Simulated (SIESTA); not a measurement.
# Energy of BaTiO3 along an even scaling of the cell

System: BaTiO3 (R3m, 5 atoms in the cell).
Method: Kohn-Sham DFT of a periodic cell, PBEsol, PseudoDojo 0.4 standard, converted to PSML, no spin polarisation (SIESTA 5.4.2).

The 7 runs differ only in the geometry, by an even scaling of the cell at fixed fractional positions. The structure derives from an entry of the Crystallography Open Database.

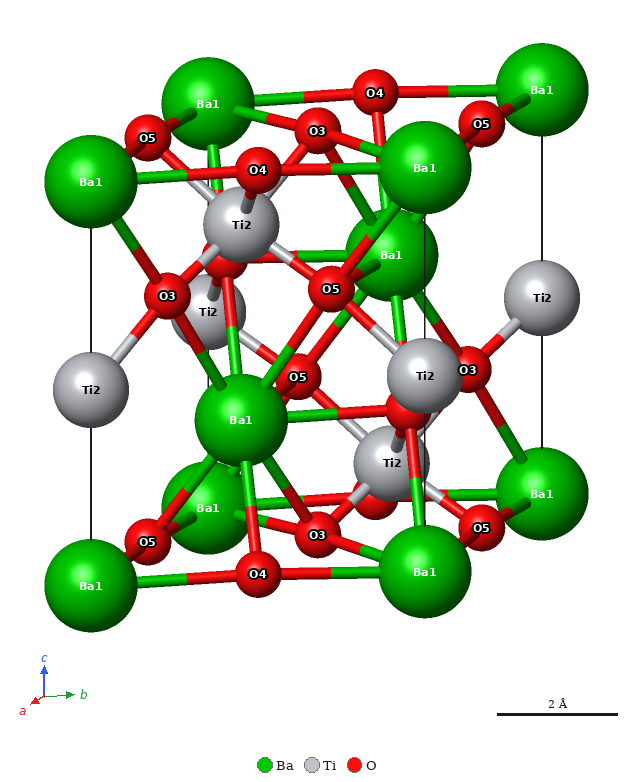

Figure 1. The structure of run 4 (ball-and-stick view of the cell 3 times as large as that of the calculation, set on its symmetry axes, seen slightly off an axis; atoms are numbered from 1 in the order of the input). An atom can appear more than once, as a periodic image.

## Input of run 4
```
SystemName                      BaTiO3
SystemLabel                     BaTiO3
NumberOfSpecies                 3
NumberOfAtoms                   5
%block ChemicalSpeciesLabel
  1  56 Ba
  2  22 Ti
  3   8 O
%endblock ChemicalSpeciesLabel

LatticeConstant                 1.0 Ang
%block LatticeVectors
     2.8273666084     1.6323808724     2.3183934932
    -2.8273666084     1.6323808724     2.3183934932
     0.0000000000    -3.2647617449     2.3183934932
%endblock LatticeVectors
AtomicCoordinatesFormat         Fractional
%block AtomicCoordinatesAndAtomicSpecies
     0.0000000000     0.0000000000     0.0000000000  1  Ba
     0.4845000000     0.4845000000     0.4845000000  2  Ti
     0.5086000000     0.0175000000     0.5086000000  3  O
     0.0175000000     0.5086000000     0.5086000000  3  O
     0.5086000000     0.5086000000     0.0175000000  3  O
%endblock AtomicCoordinatesAndAtomicSpecies

%block kgrid.MonkhorstPack
    7   0   0  0.0
    0   7   0  0.0
    0   0   7  0.0
%endblock kgrid.MonkhorstPack
XC.Functional                   GGA
XC.Authors                      PBEsol
PAO.BasisSize                   DZP
PAO.EnergyShift                 0.003 Ry
Mesh.Cutoff                     800 Ry
OccupationFunction              FD
ElectronicTemperature           0.05 eV
MaxSCFIterations                120
SCF.MustConverge                false
SCF.Mixer.Method                Pulay
SCF.Mixer.Weight                0.25
SCF.Mixer.History               8
SCF.DM.Tolerance                5.0e-05
SCF.H.Tolerance                 1.0e-03 eV
WriteForces                     true
Charge.Mulliken                 end
Charge.Hirshfeld                end
Charge.Voronoi                  end
SaveRho                         true
SaveElectrostaticPotential      true
%block PAO.Basis
  Ba 5
  n=5 0 2
    4.395 0.000
  n=6 0 2
    9.500 0.000
  n=5 1 2
    5.243 0.000
  n=6 1 1
    9.500
  n=5 2 1
    7.000
  Ti 5
  n=3 0 2
    3.151 0.000
  n=4 0 2
    8.703 0.000
  n=3 1 2
    3.568 0.000
  n=4 1 1
    8.703
  n=3 2 2
    6.267 0.000
%endblock PAO.Basis
```

Command:
```bash
siesta BaTiO3.fdf > BaTiO3.out 2>&1
```

Lattice vectors (Å) and fractional positions of run 4:
```
   2.827367    1.632381    2.318393
  -2.827367    1.632381    2.318393
   0.000000   -3.264762    2.318393
Ba  0.000000  0.000000  0.000000
Ti  0.484500  0.484500  0.484500
O   0.508600  0.017500  0.508600
O   0.017500  0.508600  0.508600
O   0.508600  0.508600  0.017500
```

Run 3 has the same physical settings and fractional positions; its lattice vectors (Å) are:
```
   2.808390    1.621425    2.302833
  -2.808390    1.621425    2.302833
   0.000000   -3.242850    2.302833
```

## Results, with one run withheld

| run | volume per atom (Å³) | free energy per atom, from the lowest run given (meV) | pressure (GPa) | gap on the mesh (eV) |
| --- | --- | --- | --- | --- |
| 1 | 12.070 | 33.26 | 13.55 | 2.51 |
| 2 | 12.327 | 15.33 | 8.93 | 2.46 |
| 3 | 12.583 | ? | ? | ? |
| 4 | 12.840 | 0.00 | 0.97 | 2.36 |
| 5 | 13.097 | 1.21 | −2.41 | 2.31 |
| 6 | 13.354 | 7.52 | −5.36 | 2.26 |
| 7 | 13.611 | 18.34 | −8.09 | 2.21 |

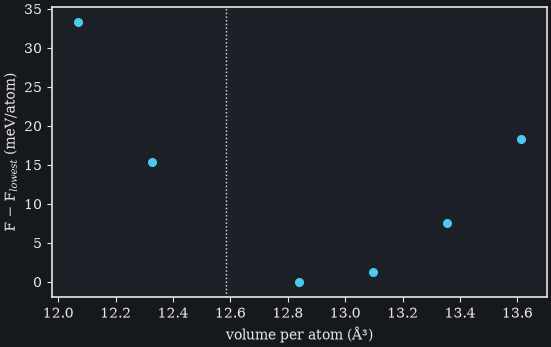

Figure 2. Free energy per atom of the runs given; the dotted line marks run 3.

Estimate the energy of run 3 from the others.

A cubic polynomial in V^(−2/3) (the Birch–Murnaghan form), fitted to the 6 runs given, misses them by at most 0.02 meV per atom. With x = V^(−2/3) − 0.18215 Å⁻², it reads F = −0.10123 + 424.04 x + 4.7523e+05 x² + 7.7004e+05 x³ (meV per atom). At run 3 it gives 4.51 meV per atom, and the run itself gives 4.48. The slope of the fit gives a pressure −dF/dV of 4.71 GPa there, and the run prints 4.70 GPa. The fit has its minimum at 12.911 Å³ per atom, where V d²F/dV² gives 173 GPa. Cell shape and fractional positions are held, so this is the stiffness under even scaling; the relaxed bulk modulus wasn't computed. The gap on the mesh goes, without turning, from 2.51 eV in run 1 to 2.21 eV in run 7; run 3 has 2.41 eV. These are gaps of this functional on this mesh, which can miss the band edges; they aren't the measured gap.

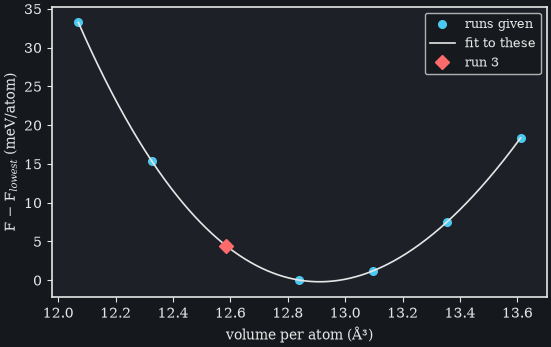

Figure 3. The fit and the withheld run.

## Some lines of the output (run 3)
```
[...]
outcell: Cell volume (Ang**3)        :     62.9170
stepf: Fermi-Dirac step function
siesta: Etot    =     -3719.120417
siesta: FreeEng =     -3719.120417
        iscf     Eharris(eV)        E_KS(eV)     FreeEng(eV)     dDmax    Ef(eV) dHmax(eV)
siesta: E_KS(eV) =            -3732.2282
siesta: E_KS - E_eggbox =     -3732.2282
siesta: Etot    =     -3732.228235
siesta: FreeEng =     -3732.228235
siesta:         Fermi =      -8.143378
siesta: Cell volume =         62.917013 Ang**3
    Orbital volume contribution        =           4.469982 eV
```

Notes: Points of doubt noted for this run: mulliken charges of long orbitals. With a small basis of atomic orbitals these values can differ much from converged plane-wave results.

Cost: 7 timed runs behind this (PBEsol single point; inputs of 5 atoms) needed 5 to 6.6 min of wall time each (median 5.8 min), on one thread of Intel Xeon at 2.5 GHz (Skylake/Cascade Lake). Launch command of the longest: `siesta < BaTiO3.fdf > BaTiO3.out 2>&1`. The hosts were shared, so the times are rough.
